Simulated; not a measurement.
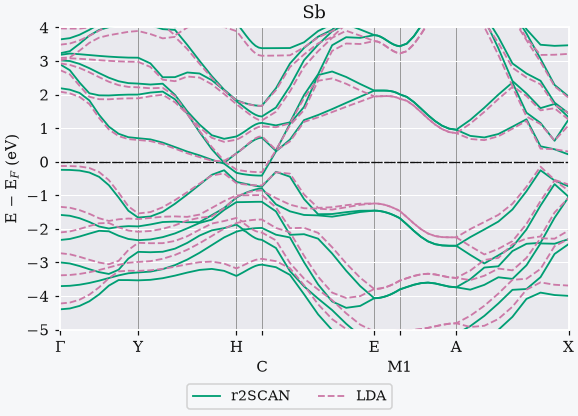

Band structures of Sb, space group P2_1/m, 4 atoms in the cell (a = 4.53 Å, b = 4.42 Å, c = 6.50 Å, α = 90.00°, β = 101.72°, γ = 90.00°), by two methods on the same cell. Each is counted from its own Fermi level.

**How do the methods compare?**

Both give a metal. Levels within 1 eV of the Fermi level differ by 0.06 eV on average and by 0.15 eV at most (between Γ and Y). Filled levels 1 to 5 eV under it lie 0.23 eV higher on average in LDA than in r2SCAN.

Settings. r2SCAN: all-electron LAPW, no spin polarisation, no spin-orbit coupling, 6×6×4 k mesh, Fermi-Dirac smearing of 0.05 eV. LDA: all-electron LAPW, no spin polarisation, no spin-orbit coupling, 6×6×4 k mesh, Fermi-Dirac smearing of 0.05 eV.

In reduced coordinates of the cell that was run, Y is (0, 0, 0.5), H is (−0.448, 0, 0.631), C is (−0.5, 0, 0.5), E is (−0.5, 0.5, 0.5), M1 is (−0.552, 0.5, 0.369), A is (−0.5, 0.5, 0) and X is (−0.5, 0, 0). Spin-orbit coupling is left out, which matters for Sb. This isn't the form of Sb at room conditions, which is rhombohedral.

Wall-clock times with 4 atoms in the input: LDA band structure, 42 s; r2SCAN band structure, 48 s. They ran on 2 threads of AMD EPYC 7R43 (Zen 3). Each time covers all that its run computed. The hosts were shared, so the times are rough. The program was a development build.
